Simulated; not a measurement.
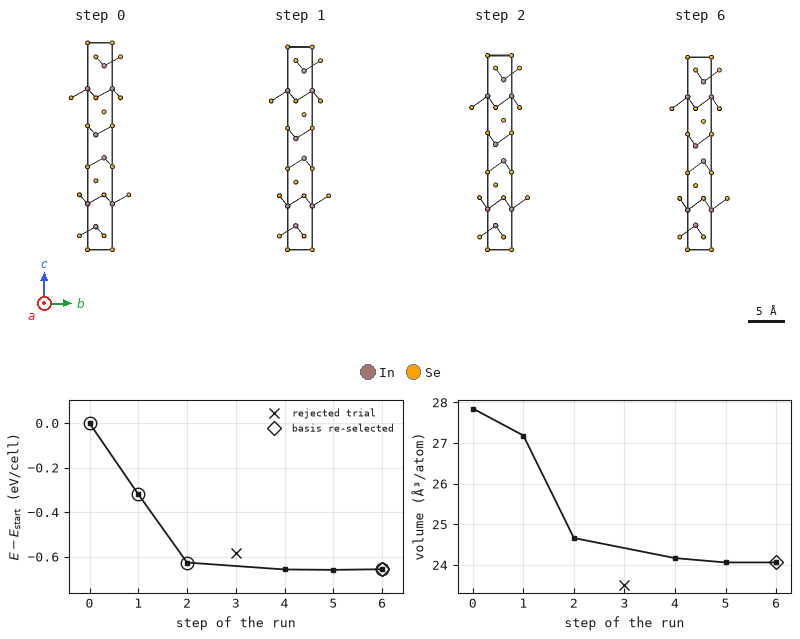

Frames of a relaxation of crystalline In$_{2}$Se$_{3}$ (set up in R-3m) (coarse preliminary run), marked on the history of the run. The picture is a ball-and-stick view of the conventional cell (3 times the calculation's cell), seen along the a axis. Lengths and directions refer to the drawn axes.

The calculation used DFT PBE+D3(BJ), scalar-relativistic, plane waves, PAW. Set-up: plane-wave cutoff 420 eV; k-point mesh 6 × 6 × 6; occupations gaussian; smearing width 0.1 eV; no spin polarisation; cell and atoms relaxed; force threshold 0.05 eV/Å; at most 80 steps.

**What happens along the run?**

The largest moves relative to the cell, 0.43 Å, are those of In atoms. By element the largest moves are In 0.43 Å, Se 0.04 Å. The drawn cell changes as follows: a = b 4.050 → 3.904 Å (−3.6 %), c 29.410 → 27.349 Å (−7.0 %); the volume changes by −13.6 %. Near-neighbour distances that change, for instance: In–Se 2.668 → 2.805 Å. Bond angles that change, for instance: Se–In–Se 98.8° → 88.2°, In–Se–In 98.8° → 88.2°. The space group stays R-3m (No. 166). Over 4 accepted moves (6 points after the start) the energy falls by 0.656 eV per cell of the calculation. The largest force component goes from 0.92 to 0.0052 eV/Å. Pressure: 0.18 GPa at the start and −0.04 GPa at the end. The line search rejected the trial step at point 3 of the run, counted from 0. At 1 point the geometry stayed and the basis and grid were re-selected for the new cell (energy shift of 2.7 meV per cell of the calculation at most each time). The run took 110 s on 1 thread of Intel(R) Xeon(R) Platinum 8488C (Sapphire Rapids), with other jobs on the host, peak memory 0.55 GiB. From step 0 to 1: In atoms move most (0.19 Å), volume −2.4 %, energy −0.319 eV per cell of the calculation. From step 1 to 2: In atoms move most (0.18 Å), volume −9.3 %, energy −0.307 eV per cell of the calculation. From step 2 to 6: In atoms move most (0.08 Å), volume −2.4 %, energy −30.1 meV per cell of the calculation.

| step | E − E(0), meV/atom | largest force component, eV/Å | pressure, GPa | volume, Å³/atom | note |
| --- | --- | --- | --- | --- | --- |
| 0 | 0.00 | 0.9240 | 0.18 | 27.851 |  |
| 1 | -63.85 | 0.4490 | -2.25 | 27.187 |  |
| 2 | -125.18 | 0.2991 | -0.67 | 24.664 |  |
| 3 | -116.82 | 0.6803 | 0.84 | 23.520 | rejected |
| 4 | -131.40 | 0.0920 | -0.08 | 24.170 |  |
| 5 | -131.75 | 0.0056 | -0.03 | 24.063 |  |
| 6 | -131.21 | 0.0052 | -0.04 | 24.063 | same geometry, new basis |
